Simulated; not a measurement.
# MnPd (P4/mmm) in the unnamed code: further runs

The runs below take MnPd through single point, equation of state, with HSE06.

All numbers are computed with the unnamed code; they aren't measurements. Logs are shortened: lines on timing, memory, paths and dates and some standing lists are left out, and cuts for length are marked.

### 1 The structure

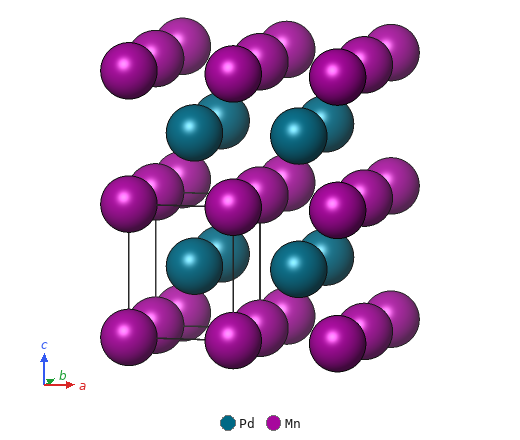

The structure, seen slightly off an axis (palladium blue, manganese purple).

### 2 Single point, HSE06, collinear spin, ferromagnetic start, 13.95 Å³/atom (volume scaled by 0.94)

Input file input:

```
crystal:
  lattice:
    - [2.8182692348, 0.0, 0.0]
    - [0.0, 2.8182692348, 0.0]
    - [0.0, 0.0, 3.5118161997]
  atoms:
    - { symbol: Pd, position: [0.5, 0.5, 0.5] }
    - { symbol: Mn, position: [0.0, 0.0, 0.0], spin: 4.0 }
hamiltonian:
  xc: hse06
  pseudopotentials: { kind: paw }
magnetization:
  spin_polarized: true
kpoints:
  mp_grid: { grid: [6, 6, 4] }
scf:
  occupations: { method: fermi_dirac, width: 0.05 }
output:
  forces: true
  stress: true
  eigenvalues: true
  write_density: true
  write_potential: true
  elf: true
  volumetric_format: npy
```

Potentials or basis: unnamed-code PAW.

Standard output:

```text
Warning: output.stress: scf.convergence.dr2_threshold = 1e-7 eV (the SCF's general default) is looser than the 2e-10 eV advised for a printed stress (1e-10 eV for each atom of the cell: 2). What an SCF threshold leaves in a stress goes as its square root, and in the free energy as the threshold itself, and one threshold admits the most on a small cell: of the crystals measured, under no hybrid functional and no lock of the moments, on runs that ended without the residual-converged pass, on stresses that held no estimate of that error, the worst erred by over 100 MPa in a component at 1e-7 eV an atom and by under 5 at 1e-10. Set scf.convergence.dr2_threshold to 2e-10 eV or tighter. The threshold is an SCF's pass mark: one that does not reach it within its budget of iterations ends unconverged, or closes short of it on a stop that the run arms, and scf.convergence.dr2_threshold's page says what that costs each kind of run
Warning: output.stress: scf.exx.energy_threshold = 1e-6 eV is looser than the 2e-8 eV advised for a stress under a hybrid functional (1e-8 eV for each atom of the cell: 2). Every SCF of the exchange loop can meet its threshold on dr2 while the loop round them stops early: no threshold on dr2 bounds what that leaves in the stress. Set scf.exx.energy_threshold to 2e-8 eV or tighter. The threshold is the loop's pass mark: a loop that does not reach it within its budget of cycles ends unconverged, and scf.exx.energy_threshold's page has the law
GPUs: using 1 of 1 available (devices: 1).
Engine: dft, x86_64-unknown-linux-gnu
Pseudopotentials: kind: paw
Pseudopotential: Pd, paw, valence charge 18, recommended cutoff 420 eV (normal), Pd.paw
Pseudopotential: Mn, paw, valence charge 15, recommended cutoff 420 eV (normal), Mn.paw
Functional definition: HSE06
  parameter a = 0.25
  parameter omega = 0.11/bohr
  exchange = pbe_x - a*pbe_x_sr(omega) + a*exact_x_sr(omega)
  correlation = pbe_c
device memory: the entry about to start is reckoned to put 0.9 GiB on a device that reports 59.2 GiB free (of which the cap on the GPU budget leaves the run 18.0 GiB)
GPU FFT provider: cuFFT
GPU libraries: cuBLAS 13.8.2, cuFFT 12.4.0, cuSOLVER 12.3.4
Crystal: 2 atoms, lattice volume = 27.893 Å³
Basis set: ecut = 420 eV, 543 PW (Γ), exchange–correlation on 40×40×48 points (8 copies of the dense FFT grid, shifted against one another)
Bands: 23, of which v1, the nominal top of the filled ones, is band 17 counted from 1 (16 counted from 0)
Symmetry: 16 space group operations
Space group: P4/mmm (ITA 123), of the structure as read, at distance tolerance 3.0e-5 Å
Magnetic group: BNS 123.339 (UNI 999), of the structure as read, at distance tolerance 3.0e-5 Å
k-points: 30 of 144
Non-local potential: Pd, projectors of the file, l = 0: 2, l = 1: 2, l = 2: 2, l = 3: 1
Non-local potential: Mn, projectors of the file, l = 0: 3, l = 1: 2, l = 2: 3, l = 3: 1
PAW form: soft (Blöchl's): semilocal exchange-correlation on the pseudo side does not see the compensation charge
PAW frozen core: Pd, regenerated for the run's functional, and the local potential with it (the file was generated under x = pbe(κ = 0.804, μ = 0.2195149727645171), c = pbe(β = 0.06672455060314922))
PAW frozen core: Mn, regenerated for the run's functional, and the local potential with it (the file was generated under x = pbe(κ = 0.804, μ = 0.2195149727645171), c = pbe(β = 0.06672455060314922))
PAW one-centre angular grid: Pd, 590 points (default); XC on 64 Gauss nodes
PAW one-centre angular grid: Mn, 590 points (default); XC on 64 Gauss nodes
Initial density: superposition of atomic densities (chi_scale 0.1, normalization cell)
Starting moments: Σ|m| = 4 μB on 1 of 2 sites
Initial wavefunctions: pseudopotential atomic-orbital guess
GPU buffer pool allocated for 9600 grid points (all kernels)
GPU transforms: local potential and band sums: pruned to the plane-wave sphere, on 20×20×24
Functional: x = pbe(κ = 0.804, μ = 0.2195149727645171), c = pbe(β = 0.06672455060314922), warm-up for x = pbe(κ = 0.804, μ = 0.2195149727645171) + 0.25 (exact − pbe) at short range (hse, ω = 0.20786987370883472 Å⁻¹), c = pbe(β = 0.06672455060314922); HSE06 as pw.x's `hse` composes it (authors' and Libxc's form: `xc: wpbeh`)
SCF iter   1: F=—  HF=-10878.381614 eV  |F-HF|=—  |Δ(HF+E_count)|=         —  Δρ=3.67e-1 (↑1.86e-1 ↓3.67e-1)  dr2=1.09e2  dr2_m=4.97e0  M=1.795 μB ∫|m|=1.867 μB  β_m=0.30  ethr=1.00e-1  ⟨swp⟩=5.5  Hψ=3976  notcnv=0
preconditioner: auto → none  [metal: Δε(μ)=0.033 eV  Ē_g=8.947 eV  σ=0.050 eV  W_gap=0.16  n_scr=6 (ndim 8)  ℏωp=29.0 eV  f_vac=0.000  D(μ)=2.81/eV (n_scr^D=36)  sad-step TF]
SCF iter   2: F=—  HF=-10873.762519 eV  |F-HF|=—  |Δ(HF+E_count)|=    4.62e0  Δρ=1.89e-1 (↑1.89e-1 ↓9.18e-2)  dr2=1.81e1  dr2_m=7.25e-1  M=2.895 μB ∫|m|=2.920 μB  β_m=0.30  ethr=1.00e-1  ⟨swp⟩=3.2  Hψ=3211  notcnv=0  defer=2
iter 3 solved again at ethr=1.99e-3 eV; its pass at ethr=5.47e-2 eV (dr2=6.55e-1 eV) is discarded
SCF iter   3: F=—  HF=-10871.675625 eV  |F-HF|=—  |Δ(HF+E_count)|=    2.09e0  Δρ=5.72e-2 (↑4.71e-2 ↓5.72e-2)  dr2=5.45e-1  dr2_m=5.15e-1  M=4.048 μB ∫|m|=4.056 μB  β_m=1.00  ethr=1.99e-3  ⟨swp⟩=4.0  Hψ=6084  notcnv=0  defer=2
eigensolver tolerance schedule: the retry pair's looser diagonalisation over-reported the residual by 0.20 of it (diagonalisation noise at 0.21 of the residual, at the tolerance the schedule requests for it); recorded, not acted on — ethr = c·dr2/N_el stays at c = 1.0e-1
[... 49 lines left out ...]
SCF iter   6: F=-10874.431856 eV  HF=-10874.431856 eV  |F-HF|=5.38e-10  |Δ(HF+E_count)|=   1.07e-8  Δρ=3.75e-6 (↑2.91e-6 ↓3.75e-6)  dr2=1.71e-9  dr2_m=2.38e-9  M=4.597 μB ∫|m|=4.793 μB  ethr=3.35e-10  ⟨swp⟩=3.2  Hψ=2666  notcnv=0  defer=6
SCF 3 converged in 6 iterations: F = -10874.431856 eV  dr2 = 1.71e-9
  Residual-converged pass: ⟨swp⟩=3.1  Hψ=2819  notcnv=0  max |occ|·‖R‖ = 2.4e-6 eV (tolerance 2.4e-6 eV)  dr2=1.52e-9  dr2_m=2.35e-9  dr2_onsite=1.16e-9  max |Δocc| = 9.9e-11
hybrid outer 2: dexx = +1.011e-5 eV, tail = 4.69e-7 eV, Δε = 1.76e-2 eV (about 6.73e-4 eV left of the loop's levels)
GPU FFT provider: cuFFT
GPU libraries: cuBLAS 13.8.2, cuFFT 12.4.0, cuSOLVER 12.3.4
GPU buffer pool allocated for 9600 grid points (all kernels)
GPU transforms: local potential and band sums: pruned to the plane-wave sphere, on 20×20×24
Exchange kernel: α = 0.2500, screened, ω = 0.2079 Å⁻¹, Wigner–Seitz truncation, v(0) = 1031.8504 eV·Å³, q-mesh 6×6×4, nearest image of the exchange supercell L = 14.05 Å, pair-density grid 15×15×18, without the augmentation charges, whose exchange is taken in its separable form by FFT convolution over the k-point mesh (sized by the pseudopotential files, 20×20×24 at the most), smooth part of the exact exchange by density-matrix convolution in up to 1.88 GiB of GPU memory as planned if the GPU has room (build and FFT work areas not counted)
Frozen-core exchange: fock
SCF iter   1: F=—  HF=-10874.431858 eV  |F-HF|=—  |Δ(HF+E_count)|=         —  Δρ=7.73e-6 (↑7.73e-6 ↓6.51e-6)  dr2=1.61e-8  dr2_m=8.59e-9  M=4.597 μB ∫|m|=4.793 μB  β_m=0.30  ethr=7.10e-9  ⟨swp⟩=3.7  Hψ=2897  notcnv=0
preconditioner: auto → none  [metal: Δε(μ)=0.100 eV  Ē_g=11.897 eV  σ=0.050 eV  W_gap=0.44  n_scr=6 (ndim 8)  ℏωp=29.0 eV  f_vac=0.000  D(μ)=0.44/eV (n_scr^D=0)]
SCF iter   2: F=—  HF=-10874.431858 eV  |F-HF|=—  |Δ(HF+E_count)|=   1.70e-8  Δρ=7.81e-6 (↑7.81e-6 ↓5.41e-6)  dr2=6.14e-9  dr2_m=8.22e-9  M=4.597 μB ∫|m|=4.793 μB  β_m=0.54  ethr=4.19e-11  ⟨swp⟩=4.3  Hψ=3496  notcnv=0  defer=3
SCF iter   3: F=-10874.431858 eV  HF=-10874.431858 eV  |F-HF|=7.49e-10  |Δ(HF+E_count)|=   3.10e-9  Δρ=3.10e-6 (↑2.76e-6 ↓3.10e-6)  dr2=7.14e-10  dr2_m=1.74e-9  M=4.597 μB ∫|m|=4.793 μB  ethr=1.80e-11  ⟨swp⟩=3.6  Hψ=2952  notcnv=0  defer=5
SCF 4 converged in 3 iterations: F = -10874.431858 eV  dr2 = 7.14e-10
  Residual-converged pass: ⟨swp⟩=2.4  Hψ=2141  notcnv=0  max |occ|·‖R‖ = 2.4e-6 eV (tolerance 2.4e-6 eV)  dr2=7.19e-10  dr2_m=1.75e-9  dr2_onsite=1.44e-9  max |Δocc| = 1.4e-12
hybrid outer 3: dexx = +1.780e-8 eV, tail = 8.01e-9 eV, Δε = 7.04e-4 eV (about 1.43e-4 eV left of the loop's levels), ΔF = 2.52e-29 eV/Å (tail 1.10e-29)
this state was not tested for a lower state beside it, because the functional holds exact exchange (a hybrid, or Hartree-Fock), whose exchange loop this test does not read (fock_operator); the stability check (scf.self_checks: high) cannot read this state: a pseudopotential is PAW: the check reads norm-conserving sets alone
hybrid SCF converged: 3 outer / 15 inner (+14 warm-up), last move |dexx| = 1.78e-8 eV, tail = 8.01e-9 eV
Magnetization: 4.5972 μB (18.7986 up, 14.2014 down)
Absolute magnetization: 4.7938 μB (∫|ρ↑−ρ↓|, with the PAW one-centre terms)
Spin contamination: 0.1447 ħ² per cell (⟨S²⟩ above its minimum at these occupations)
Per-site moments (μB) at R_I (Å): [(0.313058937028005, 1.0956153750708506), (4.2313614907413895, 1.0956153750708506)]
Free energy (F): -10874.431858 eV
Frozen-core exchange: fock
Harris-Foulkes:  -10874.431858 eV  (|F-HF|=7.49e-10)
Internal energy: -10874.428264 eV  (E = F + TS)
E sigma→0 (E₀):  -10874.430061 eV
Entropy (-TS):   -0.003594 eV (-1.797 meV/atom)
Fermi energy:    19.086678 eV
--- Per-component energies (eV) ---
  E_band       = -435.012017
  E_kinetic    = 818.983901
  E_local      = -3553.316683  (includes V_loc(G=0)·N_el)
  E_nonlocal   = 467.768572
  E_hartree    = 1459.296871
  E_xc         = -226.342447
  E_vxc        = -283.722430  (∫ρ·V_xc dr)
  E_exx        = -137.669036  (= α·E_x^exact, valence–valence)
  E_paw        = -4978.066883  (= ΣΔE_a)
  E_vpaw       = -527.982118  (= ΣTr[D̂ρ^β])
  E_aug_tail   = 0.000232  (compensation charges beyond the density's cutoff)
  E_ewald      = -4724.330289
  E_core_change = -0.752502  (= ΣΔE_core)
  E_smearing   = -0.003594  (= −TS)
  E_closure    = -0.000001  (closes the sum)
  Σ components = -10874.431858   (vs F -10874.431858, Δ=0.00e0)
--- Forces (eV/Å), atoms counted from 1 ---
  atom   1  Pd     0.00000000    -0.00000000    -0.00000000
  atom   2  Mn    -0.00000000     0.00000000    -0.00000000
  max |Σ_I F_I| component: 5.60e-29 eV/Å
--- Stress (GPa, compression-positive) ---
       19.403265      -0.000000      -0.000000
       -0.000000      19.403265      -0.000000
       -0.000000      -0.000000      10.884768
  P = ⅓ Tr σ = 16.5638 GPa (165.638 kbar)
--- Band table (eV; the first three rows and the last of 60) ---
  k-point 0 ↑: bands = ["-70.8760", "-68.5547", "-35.9813", "-35.9049", "-35.9049", "-35.2613", "-35.1436", "-35.1436", "9.2949", "11.2302", "11.4760", "13.5759", "13.5759", "14.3977", "14.5677", "15.5272", "16.6393", "16.8680", "16.8680", "23.1245", "30.2703", "30.2703", "31.0127"]
  k-point 1 ↑: bands = ["-70.8753", "-68.5552", "-35.9545", "-35.8956", "-35.8956", "-35.3011", "-35.1531", "-35.1531", "10.2662", "11.6518", "11.8512", "13.8700", "13.8700", "13.9085", "14.7413", "15.2805", "16.1624", "16.1624", "16.4340", "19.7248", "31.9788", "31.9788", "34.5479"]
  k-point 2 ↑: bands = ["-70.8744", "-68.5557", "-35.9234", "-35.8859", "-35.8859", "-35.3440", "-35.1626", "-35.1626", "11.9367", "12.0621", "12.7843", "12.8634", "14.5142", "14.5142", "14.9711", "15.1480", "15.1480", "15.3683", "16.1710", "16.1730", "34.9232", "35.9075", "35.9075"]
  k-point 29 ↓: bands = ["-70.4290", "-62.7328", "-34.9002", "-34.9002", "-34.8287", "-29.7428", "-29.7428", "-29.6164", "12.6805", "13.4452", "13.4452", "16.6113", "17.8405", "18.2318", "18.9162", "18.9162", "23.2129", "24.3222", "28.1464", "28.1464", "28.9830", "28.9830", "29.7023"]
```

Wall time 35 s (1 × NVIDIA H100 80GB HBM3 with 2 threads of AMD EPYC 7R13 (Zen 3), shared host); peak memory 1.7 GiB.

Results:

| Quantity | Value |
| --- | --- |
| Free energy | -10874.4319 eV |
| Pressure | 16.6 GPa |
| Band gap on the k mesh | none (metal or under the smearing width) |
| Net moment | 4.60 μB per cell |
| Absolute moment | 4.79 μB per cell |
| Site moments | Pd +0.31; Mn +4.23 μB |

Caveat: the k mesh is coarse (spacing up to 0.45 Å⁻¹), so the values aren't converged, least of all with exact exchange; the magnetic or orbital state may not be the lowest; the pressure holds a Pulay correction of +0.3 GPa for the finite cutoff; the thresholds are loose for stress.

### 3 Single point, HSE06, collinear spin, ferromagnetic start, 14.24 Å³/atom (volume scaled by 0.96)

input, as its differences from that of step 2:

```diff
@@ -2,5 +2,5 @@
   lattice:
-    - [2.8182692348, 0.0, 0.0]
-    - [0.0, 2.8182692348, 0.0]
-    - [0.0, 0.0, 3.5118161997]
+    - [2.8381168551, 0.0, 0.0]
+    - [0.0, 2.8381168551, 0.0]
+    - [0.0, 0.0, 3.5365481146]
   atoms:
@@ -21,5 +21 @@
   eigenvalues: true
-  write_density: true
-  write_potential: true
-  elf: true
-  volumetric_format: npy
```

Potentials or basis: unnamed-code PAW.

Run time: 59 s. Hardware: 1 × NVIDIA H100 80GB HBM3 with 2 threads of AMD EPYC 7R13 (Zen 3), shared host; peak memory 1.8 GiB.

Results (log left out):

```yaml
Free_energy: -10874.4854 eV
Pressure: 12.4 GPa
Band_gap_on_the_k_mesh: none (metal or under the smearing width)
Net_moment: 4.60 μB per cell
Absolute_moment: 4.81 μB per cell
Site_moments: Pd +0.30; Mn +4.25 μB
```

Caveat: the k mesh is coarse (spacing up to 0.44 Å⁻¹), so the values aren't converged, least of all with exact exchange; the magnetic or orbital state may not be the lowest; the pressure holds a Pulay correction of +0.3 GPa for the finite cutoff; the thresholds are loose for stress.

### 4 Single point, HSE06, collinear spin, ferromagnetic start, 14.54 Å³/atom (volume scaled by 0.98)

input, as its differences from that of step 3:

```diff
@@ -2,5 +2,5 @@
   lattice:
-    - [2.8381168551, 0.0, 0.0]
-    - [0.0, 2.8381168551, 0.0]
-    - [0.0, 0.0, 3.5365481146]
+    - [2.8576906934, 0.0, 0.0]
+    - [0.0, 2.8576906934, 0.0]
+    - [0.0, 0.0, 3.5609388723]
   atoms:
```

Wall time 48 s (1 × NVIDIA H100 80GB HBM3 with 2 threads of AMD EPYC 7R13 (Zen 3), shared host); peak memory 1.9 GiB.

Results (log left out):

```
Free energy            : -10874.5246 eV
Pressure               : 8.8 GPa
Band gap on the k mesh : none (metal or under the smearing width)
Net moment             : 4.60 μB per cell
Absolute moment        : 4.82 μB per cell
Site moments           : Pd +0.29; Mn +4.28 μB
```

Caveat: the k mesh is coarse (spacing up to 0.44 Å⁻¹), so the values aren't converged, least of all with exact exchange; the magnetic or orbital state may not be the lowest; the pressure holds a Pulay correction of +0.3 GPa for the finite cutoff; the thresholds are loose for stress.

### 5 Single point, HSE06, collinear spin, ferromagnetic start, 14.84 Å³/atom

input, as its differences from that of step 4:

```diff
@@ -2,5 +2,5 @@
   lattice:
-    - [2.8576906934, 0.0, 0.0]
-    - [0.0, 2.8576906934, 0.0]
-    - [0.0, 0.0, 3.5609388723]
+    - [2.877, 0.0, 0.0]
+    - [0.0, 2.877, 0.0]
+    - [0.0, 0.0, 3.585]
   atoms:
@@ -21 +21,5 @@
   eigenvalues: true
+  write_density: true
+  write_potential: true
+  elf: true
+  volumetric_format: npy
```

Run time: 41 s. Hardware: 1 × NVIDIA H100 80GB HBM3 with 2 threads of AMD EPYC 7R13 (Zen 3), shared host; peak memory 1.9 GiB.

Results (log left out):

```
Free energy            : -10874.5513 eV
Pressure               : 5.7 GPa
Band gap on the k mesh : none (metal or under the smearing width)
Net moment             : 4.63 μB per cell
Absolute moment        : 4.84 μB per cell
Site moments           : Pd +0.29; Mn +4.30 μB
```

Caveat: the k mesh is coarse (spacing up to 0.44 Å⁻¹), so the values aren't converged, least of all with exact exchange; the magnetic or orbital state may not be the lowest; the thresholds are loose for stress.

### 6 Single point, HSE06, collinear spin, ferromagnetic start, 15.13 Å³/atom (volume scaled by 1.02)

input, as its differences from that of step 5:

```diff
@@ -2,5 +2,5 @@
   lattice:
-    - [2.877, 0.0, 0.0]
-    - [0.0, 2.877, 0.0]
-    - [0.0, 0.0, 3.585]
+    - [2.8960535354, 0.0, 0.0]
+    - [0.0, 2.8960535354, 0.0]
+    - [0.0, 0.0, 3.6087424138]
   atoms:
@@ -21,5 +21 @@
   eigenvalues: true
-  write_density: true
-  write_potential: true
-  elf: true
-  volumetric_format: npy
```

Potentials or basis: unnamed-code PAW.

Wall time 36 s (1 × NVIDIA H100 80GB HBM3 with 2 threads of AMD EPYC 7R13 (Zen 3), shared host); peak memory 1.9 GiB.

The run converged. Its results:

| Item | Value |
| --- | --- |
| Free energy | -10874.5677 eV |
| Pressure | 3.3 GPa |
| Band gap on the k mesh | none (metal or under the smearing width) |
| Net moment | 4.70 μB per cell |
| Absolute moment | 4.88 μB per cell |
| Site moments | Pd +0.29; Mn +4.35 μB |

Caveat: the k mesh is coarse (spacing up to 0.44 Å⁻¹), so the values aren't converged, least of all with exact exchange; the magnetic or orbital state may not be the lowest; the thresholds are loose for stress.

### 7 Single point, HSE06, collinear spin, ferromagnetic start, 15.43 Å³/atom (volume scaled by 1.04)

input, as its differences from that of step 6:

```diff
@@ -2,5 +2,5 @@
   lattice:
-    - [2.8960535354, 0.0, 0.0]
-    - [0.0, 2.8960535354, 0.0]
-    - [0.0, 0.0, 3.6087424138]
+    - [2.9148596048, 0.0, 0.0]
+    - [0.0, 2.9148596048, 0.0]
+    - [0.0, 0.0, 3.6321764627]
   atoms:
```

Run time: 43 s. Hardware: 1 × NVIDIA H100 80GB HBM3 with 2 threads of AMD EPYC 7R13 (Zen 3), shared host; peak memory 1.9 GiB.

The run converged. Its results:

- Free energy: -10874.5768 eV
- Pressure: 1.4 GPa
- Band gap on the k mesh: none (metal or under the smearing width)
- Net moment: 4.80 μB per cell
- Absolute moment: 4.92 μB per cell
- Site moments: Pd +0.30; Mn +4.40 μB

Caveat: the k mesh is coarse (spacing up to 0.43 Å⁻¹), so the values aren't converged, least of all with exact exchange; the magnetic or orbital state may not be the lowest; the thresholds are loose for stress.

### 8 Single point, HSE06, collinear spin, ferromagnetic start, 15.73 Å³/atom (volume scaled by 1.06)

input, as its differences from that of step 7:

```diff
@@ -2,5 +2,5 @@
   lattice:
-    - [2.9148596048, 0.0, 0.0]
-    - [0.0, 2.9148596048, 0.0]
-    - [0.0, 0.0, 3.6321764627]
+    - [2.9334260901, 0.0, 0.0]
+    - [0.0, 2.9334260901, 0.0]
+    - [0.0, 0.0, 3.6553119684]
   atoms:
```

Run time: 47 s. Hardware: 1 × NVIDIA H100 80GB HBM3 with 2 threads of AMD EPYC 7R13 (Zen 3), shared host; peak memory 1.9 GiB.

The run converged. Its results:

```
Free energy            : -10874.5779 eV
Pressure               : -0.9 GPa
Band gap on the k mesh : none (metal or under the smearing width)
Net moment             : 4.82 μB per cell
Absolute moment        : 4.94 μB per cell
Site moments           : Pd +0.30; Mn +4.42 μB
```

Caveat: the k mesh is coarse (spacing up to 0.43 Å⁻¹), so the values aren't converged, least of all with exact exchange; the magnetic or orbital state may not be the lowest; the thresholds are loose for stress.

### 9 Equation of state, HSE06, collinear spin, ferromagnetic start

Potentials or basis: unnamed-code PAW.

This step only gathers the single runs of the series.

What came out:

```yaml
Equilibrium_volume: "15.66 Å³/atom (rough: see the caveat)"
Bulk_modulus_at_fixed_shape_and_positions: 82 GPa (rough)
```

Energy against volume, from the lowest point:
```
volume (Å³/atom)  energy (meV/atom)
          13.947              73.01
          14.243              46.22
          14.540              26.65
          14.837              13.29
          15.133               5.12
          15.430               0.56
          15.727               0.00
```

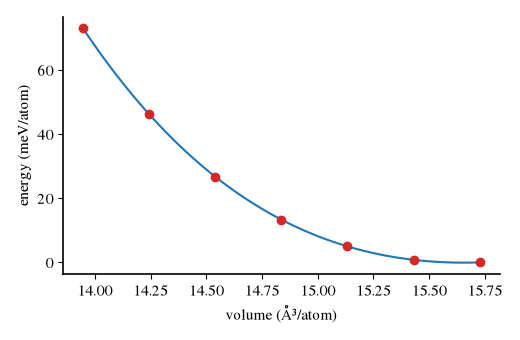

The points and the Birch-Murnaghan fit.

Caveat: the k mesh is coarse (spacing up to 0.44 Å⁻¹), so the values aren't converged, least of all with exact exchange; the magnetic or orbital state may not be the lowest; the fit is doubtful: noisy points or a state that changes with volume; the cell was scaled at fixed shape and fractional positions, which overstates the stiffness of a crystal with free parameters, most of all of layers and chains; the PAW data sets were made with another functional, which shifts forces and pressure a little.
